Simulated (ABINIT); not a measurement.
**Electronic-structure run of TiAl (part 1 of 4)**

- system: TiAl (P-6m2, 2 atoms in the cell)
- method: Kohn-Sham DFT of a periodic cell, AM05, JTH PAW PBE v2.0, no spin polarisation (ABINIT 10.8.3)

The structure derives from a Materials Project entry.

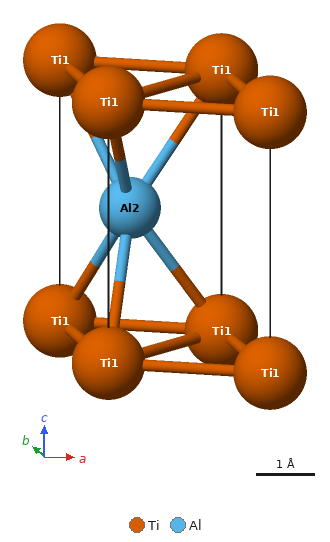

*The structure as given in the input (ball-and-stick view of the cell of the calculation, seen slightly off an axis; atoms are numbered from 1 in the order of the input). An atom can appear more than once, as a periodic image.*

## Input file
```
ndtset 2

pp_dirpath "./"
pseudos "Ti.GGA_PBE-JTH.xml, Al.GGA_PBE-JTH.xml"

acell 3*1.0
rprim
     5.4183403473     0.0000000000     0.0000000000
    -2.7091701735     4.6924203870     0.0000000000
     0.0000000000     0.0000000000     8.8402956583
ntypat 2
znucl 22 13
natom 2
typat 1 2
xcart
     0.0000000000     0.0000000000     0.0000000000
    -0.0000000001     1.6554146219     2.3390415000 Angstrom

ecut 18.0
pawecutdg 36.0
pawxcdev 0

ixc -120135

occopt 3
tsmear 0.00183747

nstep 100

iomode 3
prtwf 0
prteig 0
prtebands 0
prtden1 1

kptopt1 1
ngkpt1 11 11 6
nshiftk1 1
shiftk1 0.0 0.0 0.0
nband1 12
tolvrs1 1.0e-9

iscf2 -2
getden2 1
nband2 18
nbdbuf2 4
tolwfr2 1.0e-11
kptopt2 -7
ndivsm2 5
prteig2 1
kptbounds2
     0.0000000000     0.0000000000     0.0000000000
     0.5000000000     0.0000000000     0.0000000000
     0.3333333333     0.3333333333     0.0000000000
     0.0000000000     0.0000000000     0.0000000000
     0.0000000000     0.0000000000     0.5000000000
     0.5000000000     0.0000000000     0.5000000000
     0.3333333333     0.3333333333     0.5000000000
     0.0000000000     0.0000000000     0.5000000000
```

Run on 1 thread of Arm Neoverse V1, 24 GiB of memory available, shared host.

Launched with:
```bash
abinit run.abi > log 2>&1
```

## Output
```
.Version 10.8.3 of ABINIT
 DATASET    1 : space group P-6 m 2 (#187); Bravais hP (primitive hexag.)
================================================================================
 Values of the parameters that define the memory need for DATASET  1.
     intxc =       0    ionmov =       0      iscf =      17    lmnmax =      18
     lnmax =       6     mgfft =      36  mpssoang =       3    mqgrid =    3001
     natom =       2  nloc_mem =       2    nspden =       1   nspinor =       1
    nsppol =       1      nsym =      12    n1xccc =       1    ntypat =       2
    occopt =       3   xclevel =       2
       mpw =         834          nfft =       20736          nkpt =          64
 PAW method is used; the additional fine FFT grid is defined by:
   mgfftf=        48    nfftf =     43200
================================================================================
================================================================================

 DATASET    2 : space group P-6 m 2 (#187); Bravais hP (primitive hexag.)
================================================================================
 Values of the parameters that define the memory need for DATASET  2.
     intxc =       0    ionmov =       0      iscf =      -2    lmnmax =      18
     lnmax =       6     mgfft =      36  mpssoang =       3    mqgrid =    3001
     natom =       2  nloc_mem =       2    nspden =       1   nspinor =       1
    nsppol =       1      nsym =      12    n1xccc =       1    ntypat =       2
    occopt =       3   xclevel =       2
       mpw =         834          nfft =       20736          nkpt =          56
 PAW method is used; the additional fine FFT grid is defined by:
   mgfftf=        48    nfftf =     43200
================================================================================
================================================================================

--------------------------------------------------------------------------------
------------- Echo of variables that govern the present computation ------------
--------------------------------------------------------------------------------
 -outvars: echo values of preprocessed input variables --------
            acell      1.0000000000E+00  1.0000000000E+00  1.0000000000E+00 Bohr
              amu      4.78800000E+01  2.69815390E+01
             ecut      1.80000000E+01 Hartree
           getden1          0
           getden2          1
             iscf1         17
             iscf2         -2
                       outvar_i_n : Printing only first  50 k-points.
              ixc     -120135
           jdtset        1    2
                       outvar_i_n : Printing only first  50 k-points.
           kptopt1          1
           kptopt2         -7
         kptrlatt       11    0    0      0   11    0      0    0    6
          kptrlen1     5.30417739E+01
          kptrlen2     3.00000000E+01
            natom           2
            nband1         12
            nband2         18
           nbdbuf1          0
           nbdbuf2          4
           ndtset           2
           ndivsm1          0
           ndivsm2          5
            ngfft          24      24      36
          ngfftdg          30      30      48
             nkpt1         64
             nkpt2         56
            nstep         100
             nsym          12
           ntypat           2
                       prtocc : prtvol=0, do not print more k-points.
           occopt           3
        pawecutdg      3.60000000E+01 Hartree
         pawxcdev           0
        prtebands           0
           prteig1          0
           prteig2          1
            prtwf           0
            rprim      5.4183403473E+00  0.0000000000E+00  0.0000000000E+00
                      -2.7091701735E+00  4.6924203870E+00  0.0000000000E+00
                       0.0000000000E+00  0.0000000000E+00  8.8402956583E+00
           shiftk1     0.00000000E+00  0.00000000E+00  0.00000000E+00
           shiftk2     5.00000000E-01  5.00000000E-01  5.00000000E-01
          spgroup         187
           tolvrs1     1.00000000E-09
           tolvrs2     0.00000000E+00
           tolwfr1     0.00000000E+00
           tolwfr2     1.00000000E-11
           tsmear      1.83747000E-03 Hartree
            typat      1  2
           useylm           1
                       outvars : Printing only first  50 k-points.
           xangst      0.0000000000E+00  0.0000000000E+00  0.0000000000E+00
                       5.2917711545E-11  1.6554146207E+00  2.3390414984E+00
            xcart      0.0000000000E+00  0.0000000000E+00  0.0000000000E+00
                       9.9999982029E-11  3.1282802580E+00  4.4201478292E+00
             xred      0.0000000000E+00  0.0000000000E+00  0.0000000000E+00
                       3.3333333333E-01  6.6666666667E-01  5.0000000000E-01
            znucl       22.00000   13.00000

================================================================================

 chkinp: Checking input parameters for consistency, jdtset=   1.

 chkinp: Checking input parameters for consistency, jdtset=   2.

================================================================================
== DATASET  1 ==================================================================

--- !DatasetInfo
iteration_state: {dtset: 1, }
dimensions: {natom: 2, nkpt: 64, mband: 12, nsppol: 1, nspinor: 1, nspden: 1, mpw: 834, }
cutoff_energies: {ecut:  18.0, pawecutdg:  36.0, }
electrons: {nelect:   1.50000000E+01, charge:   0.00000000E+00, occopt:   3.00000000E+00, tsmear:   1.83747000E-03, }
meta: {optdriver: 0, ionmov: 0, optcell: 0, iscf: 17, paral_kgb: 0, }
...

 Real(R)+Recip(G) space primitive vectors, cartesian coordinates (Bohr,Bohr^-1):
 R(1)=  5.4183403  0.0000000  0.0000000  G(1)=  0.1845584  0.1065548  0.0000000
 R(2)= -2.7091702  4.6924204  0.0000000  G(2)=  0.0000000  0.2131096  0.0000000
 R(3)=  0.0000000  0.0000000  8.8402957  G(3)=  0.0000000  0.0000000  0.1131184
 Unit cell volume ucvol=  2.2476567E+02 bohr^3
 Angles (23,13,12)=  9.00000000E+01  9.00000000E+01  1.20000000E+02 degrees

 Coarse grid specifications (used for wave-functions):

 getcut: wavevector=  0.0000  0.0000  0.0000  ngfft=  24  24  36
         ecut(hartree)=     18.000   => boxcut(ratio)=   2.13223

 Fine grid specifications (used for densities):

 getcut: wavevector=  0.0000  0.0000  0.0000  ngfft=  30  30  48
         ecut(hartree)=     36.000   => boxcut(ratio)=   2.01029

--- Pseudopotential description ------------------------------------------------
- pspini: atom type   1  psp file is ./Ti.GGA_PBE-JTH.xml
 Pseudopotential format is: paw10
 basis_size (lnmax)=  6 (lmn_size= 18), orbitals=   0   0   1   1   2   2
 Spheres core radius: rc_sph= 2.30802695
 Shapefunction is BESSEL type: shapef(r,l)=aa(1,l)*jl(q(1,l)*r)+aa(2,l)*jl(q(2,l)*r)
 Radius for shape functions =  2.01037111
 Compensation charge density is not taken into account in XC energy/potential

- pspini: atom type   2  psp file is ./Al.GGA_PBE-JTH.xml
 Pseudopotential format is: paw10
 basis_size (lnmax)=  4 (lmn_size=  8), orbitals=   0   0   1   1
 Spheres core radius: rc_sph= 1.90363307
 Shapefunction is SIN type: shapef(r)=[sin(pi*r/rshp)/(pi*r/rshp)]**2
 Radius for shape functions =  1.60786206
 Compensation charge density is not taken into account in XC energy/potential

   3.27651119E+02                                ecore*ucvol(ha*bohr**3)
--------------------------------------------------------------------------------

================================================================================

--- !BeginCycle
iteration_state: {dtset: 1, }
solver: {iscf: 17, nstep: 100, nline: 4, wfoptalg: 10, }
tolerances: {tolvrs: 1.00E-09, }
...

     iter   Etot(hartree)      deltaE(h)  residm     nres2
 ETOT  1  -59.564166651852    -5.956E+01 4.594E+00 6.808E+00
 ETOT  2  -60.675796542694    -1.112E+00 7.082E-02 8.568E-01
 ETOT  3  -60.667680462293     8.116E-03 3.076E-02 2.156E-01
 ETOT  4  -60.667234589671     4.459E-04 2.398E-02 8.712E-02
 ETOT  5  -60.666975954174     2.586E-04 2.173E-03 1.653E-03
 ETOT  6  -60.666980075434    -4.121E-06 6.260E-03 6.583E-04
 ETOT  7  -60.666977513855     2.562E-06 1.697E-03 3.066E-06
 ETOT  8  -60.666977536393    -2.254E-08 1.336E-03 7.929E-07
 ETOT  9  -60.666977534222     2.171E-09 6.434E-04 3.817E-08
 ETOT 10  -60.666977534156     6.643E-11 4.592E-04 1.009E-09
 ETOT 11  -60.666977534154     1.485E-12 1.579E-04 6.333E-11

 At SCF step   11       nres2   =  6.33E-11 < tolvrs=  1.00E-09 =>converged.

 Cartesian components of stress tensor (hartree/bohr^3)
  sigma(1 1)=  7.49745656E-05  sigma(3 2)=  0.00000000E+00
  sigma(2 2)=  7.49745659E-05  sigma(3 1)=  0.00000000E+00
  sigma(3 3)=  1.26449652E-04  sigma(2 1)= -2.09718779E-13

--- !ResultsGS
iteration_state: {dtset: 1, }
comment   : Summary of ground state results
lattice_vectors:
- [  5.4183403,   0.0000000,   0.0000000, ]
- [ -2.7091702,   4.6924204,   0.0000000, ]
- [  0.0000000,   0.0000000,   8.8402957, ]
lattice_lengths: [   5.41834,    5.41834,    8.84030, ]
lattice_angles: [ 90.000,  90.000, 120.000, ] # degrees, (23, 13, 12)
lattice_volume:   2.2476567E+02
convergence: {deltae:  1.485E-12, res2:  6.333E-11, residm:  1.579E-04, diffor: null, }
etotal    :  -6.06669775E+01
entropy   :   0.00000000E+00
fermie    :   2.87906220E-01
cartesian_stress_tensor: # hartree/bohr^3
- [  7.49745656E-05,  -2.09718779E-13,   0.00000000E+00, ]
- [ -2.09718779E-13,   7.49745659E-05,   0.00000000E+00, ]
- [  0.00000000E+00,   0.00000000E+00,   1.26449652E-04, ]
pressure_GPa:  -2.7106E+00
xred      :
- [  0.0000E+00,   0.0000E+00,   0.0000E+00, Ti]
- [  3.3333E-01,   6.6667E-01,   5.0000E-01, Al]
cartesian_forces: # hartree/bohr
- [  0.00000000E+00,   0.00000000E+00,  -0.00000000E+00, ]
- [  0.00000000E+00,   0.00000000E+00,  -0.00000000E+00, ]
force_length_stats: {min:   0.00000000E+00, max:   0.00000000E+00, mean:   0.00000000E+00, }
...

 Integrated electronic density in atomic spheres:
 ------------------------------------------------
 Atom  Sphere_radius  Integrated_density
    1        2.30803         10.16574421
    2        1.90363          0.75355729

================================================================================

 ----iterations are completed or convergence reached----

 Mean square residual over all n,k,spin=   38.306E-08; max=  15.787E-05
 reduced coordinates (array xred) for    2 atoms
       0.000000000000      0.000000000000      0.000000000000
       0.333333333333      0.666666666667      0.500000000000
 rms dE/dt=  7.7730E-29; max dE/dt=  0.0000E+00; dE/dt below (all hartree)
    1      -0.000000000000      0.000000000000      0.000000000000
    2      -0.000000000000      0.000000000000      0.000000000000

 cartesian coordinates (angstrom) at end:
    1      0.00000000000000     0.00000000000000     0.00000000000000
    2      0.00000000005292     1.65541462072830     2.33904149842171

 cartesian forces (hartree/bohr) at end:
    1      0.00000000000000     0.00000000000000    -0.00000000000000
    2      0.00000000000000     0.00000000000000    -0.00000000000000
 frms,max,avg= 0.0000000E+00 0.0000000E+00   0.000E+00  0.000E+00  0.000E+00 h/b

 cartesian forces (eV/Angstrom) at end:
    1      0.00000000000000     0.00000000000000    -0.00000000000000
    2      0.00000000000000     0.00000000000000    -0.00000000000000
 frms,max,avg= 0.0000000E+00 0.0000000E+00   0.000E+00  0.000E+00  0.000E+00 e/A
 length scales=  1.000000000000  1.000000000000  1.000000000000 bohr
              =  0.529177210544  0.529177210544  0.529177210544 angstroms
 Fermi (or HOMO) energy (hartree) =   0.28791   Average Vxc (hartree)=  -0.38948
 Eigenvalues (hartree) for nkpt=  64  k points:
 kpt#   1, nband= 12, wtk=  0.00138, kpt=  0.0000  0.0000  0.0000 (reduced coord)
  -1.77544   -0.91173   -0.89614   -0.89614   -0.03874    0.20438    0.22135    0.33571
   0.33571    0.39024    0.39024    0.43277
      occupation numbers for kpt#   1
   2.00000    2.00000    2.00000    2.00000    2.00000    2.00000    2.00000    0.00000
   0.00000    0.00000    0.00000    0.00000
 prteigrs : prtvol=0 or 1, do not print more k-points.

--- !EnergyTerms
iteration_state     : {dtset: 1, }
comment             : Components of total free energy in Hartree
kinetic             :  8.55662092252696E+00
hartree             :  1.75157095715270E+01
xc                  : -4.26374785139045E+00
Ewald energy        : -3.82921871093495E+01
psp_core            :  1.45774537197449E+00
local_psp           : -4.61457303265647E+01
PAW spherical_terms :  5.05483282159413E-01
internal            : -6.06661061391167E+01
'-kT*entropy'       : -8.70517506629128E-04
total_energy        : -6.06669766566233E+01
total_energy_eV     : -1.65083253417929E+03
...

--- !EnergyTermsDC
iteration_state     : {dtset: 1, }
comment             : '"Double-counting" decomposition of free energy'
band_energy         : -7.61053618716352E+00
Ewald energy        : -3.82921871093495E+01
psp_core            :  1.45774537197449E+00
xc_dc               : -1.70733840360449E+01
PAW spherical_terms :  8.52254943935949E-01
internal            : -6.06661070166474E+01
'-kT*entropy'       : -8.70517506629128E-04
total_energy_dc     : -6.06669775341541E+01
total_energy_dc_eV  : -1.65083255805812E+03
...

--- !EnergyTermsWithPAWCore
iteration_state     : {dtset: 1, }
comment             : 'Components of total free energy, including PAW core contributions'
Total energy        : -1.09416625738435E+03
Total energy DC     : -1.09416625826188E+03
Total energy (eV)   : -2.97737806470049E+04
Total energy DC (eV): -2.97737806708838E+04
...

 Cartesian components of stress tensor (hartree/bohr^3)
  sigma(1 1)=  7.49745656E-05  sigma(3 2)=  0.00000000E+00
  sigma(2 2)=  7.49745659E-05  sigma(3 1)=  0.00000000E+00
  sigma(3 3)=  1.26449652E-04  sigma(2 1)= -2.09718779E-13

-Cartesian components of stress tensor (GPa)         [Pressure= -2.7106E+00 GPa]
- sigma(1 1)=  2.20582788E+00  sigma(3 2)=  0.00000000E+00
- sigma(2 2)=  2.20582789E+00  sigma(3 1)=  0.00000000E+00
- sigma(3 3)=  3.72027720E+00  sigma(2 1)= -6.17013950E-09

================================================================================
== DATASET  2 ==================================================================
```

Time and hardware: the AM05 band structure behind this (2 atoms in its input) took 39 s (wall time) on one thread of Arm Neoverse V1. The machine was shared with other jobs.
